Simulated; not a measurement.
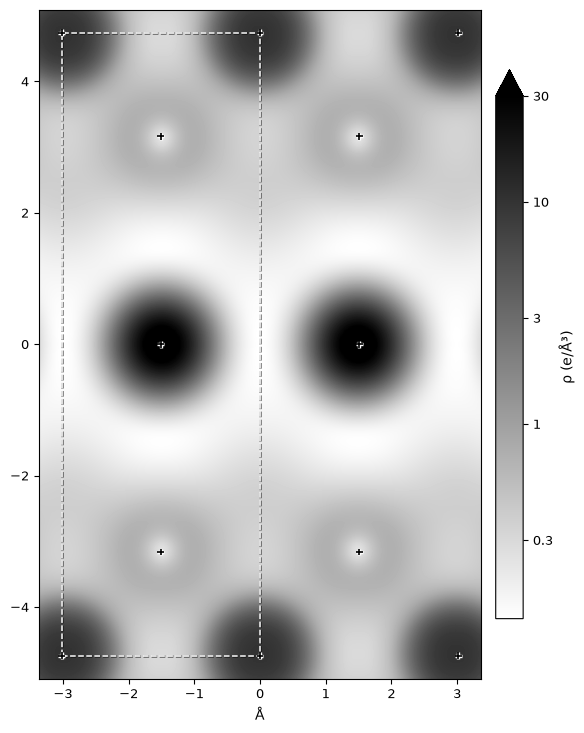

The valence pseudo-density on a plane through atoms (crosses mark nuclei in the plane).

The calculation used DFT, PAW plane waves, PBE, spin-orbit.

Candidates:
A. LiMnO2, a = 2.84 Å, b = 2.84 Å, c = 5.09 Å, α = 106.17°, β = 106.17°, γ = 60.00°. Space group R-3m; built by placing these elements on a known structure type.
B. LuB2Ru3, a = 5.48 Å, b = 5.48 Å, c = 3.02 Å, α = 90.00°, β = 90.00°, γ = 120.00°. Space group P6/mmm.

Which candidate gave the map?

Candidate B: LuB2Ru3 on the (110) plane of the conventional cell, which holds Ru, Lu and B. B–Ru (2.19 Å): the density is about 0.66 e/Å³ at the midpoint, with its minimum of 0.57 e/Å³ about 0.9 Å from B. Lu–B (3.16 Å): the density is about 0.14 e/Å³ at the midpoint.

Time and hardware: of two timed runs behind this (inputs of 4 to 6 atoms), the shorter took 2.1 min of wall time and the longer 7.3 min, on 2 threads of Arm Neoverse V2. The hosts were shared, so the times are rough. The program was a development build.
